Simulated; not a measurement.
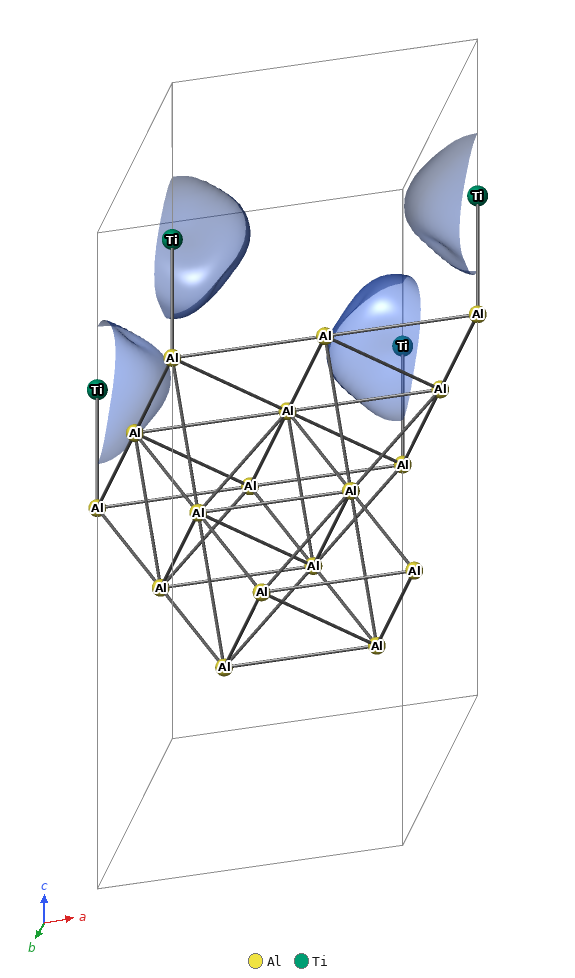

TiAl$_{12}$ (slab). Isosurfaces of the spin density (up minus down) at +0.05 (blue) and −0.05 e/Å³ (red), seen at an oblique angle. Sticks mark near contacts.

A point of a scan over the structure, not its minimum; not relaxed (largest force 1.4 eV/Å); the SCF solution may not be the lowest one; PAW files of the earlier set (soft_1); spin-polarised.

These are results of DFT PBEsol, scalar-relativistic, plane waves, PAW, not measurements.

Core electrons are frozen (PAW), and the valence fields are smoothed inside the atomic spheres.

**Which atoms carry the moments, and with what signs?**

The largest spin moments sit on Ti: +1.6 μB in one cell of 13 atoms: a single local moment. The cell of the calculation (13 atoms) carries 2.6 μB of net spin moment. Only one sign reaches the isovalue.

Time and hardware: the PBEsol relaxation behind this (13 atoms in its input) took 2.4 min on one thread of Intel Xeon 6975P-C (Granite Rapids), with a peak memory of 0.86 GiB. The host was shared, so the time is rough. The program was a development build.
